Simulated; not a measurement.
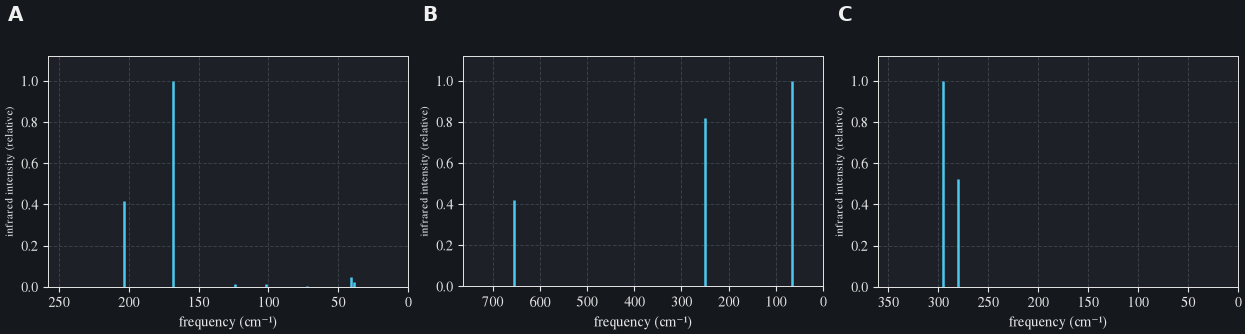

Each panel shows the infrared spectrum of the zone-centre phonons for one of these solids: CsGeCl₃, R3m (No. 160), 30.3 Å³/atom; LaGaO₃, Pm-3m (No. 221), 11.5 Å³/atom; LiBr, P6_3mc (No. 186), 24.5 Å³/atom.

Calculation: perturbation theory at the zone centre of a relaxed insulator, optical modes (intensities summed over a level), dielectric tensors and Born charges, a negative frequency is imaginary, spin-unpolarised plane waves. Level: PBEsol.

Question: Which panel belongs to which solid?

Answer: A is CsGeCl₃ (strongest line at 168.5, highest clear line at 203.7 cm⁻¹); B is LaGaO₃ (strongest line at 66.3, highest clear line at 655.0 cm⁻¹); C is LiBr (strongest line at 295.3, highest clear line at 295.3 cm⁻¹).

For CsGeCl₃, limits of the calculation: field response not settled on the k mesh.

Run times: 3 timed runs behind this (PBEsol phonon) took 31 s to 2.1 min of wall time each, on 2 to 4 threads of Arm Neoverse V1 or Arm Neoverse V2. The hosts were shared with other jobs. The program was a development build.
